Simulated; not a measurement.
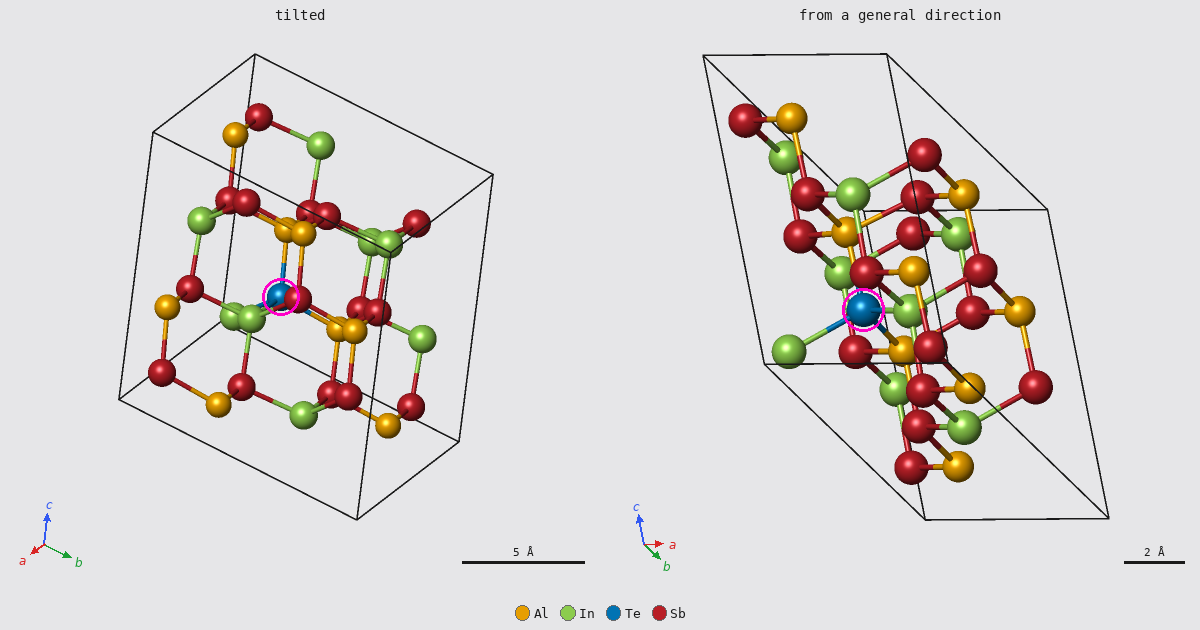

Structure drawing (ball-and-stick), viewed slightly off an axis and from a general direction. Atoms at the boundary of the supercell (the box) are drawn once for each face, edge or corner they touch. The host is AlInSb$_{2}$, in a cell of 32 sites, and the cell carries a charge of -1. A ring marks the defect's site.

### Where does the cell differ from the host, and how?

Tellurium on an antimony site (a substitutional impurity). It is bonded to two Al and two In in a distorted tetrahedral arrangement (about 2.8 Å to Al, 3.0 Å to In).

The atoms were relaxed in the host's cell with DFT PBE, scalar-relativistic, plane waves, PAW.

Time and hardware: the PBE relaxation behind this (32 atoms in its input) needed 75 s of wall time on 4 threads of virtual AMD Turin (Zen 5), with a peak memory of 3.5 GiB. The machine was shared, and the program was a development build.
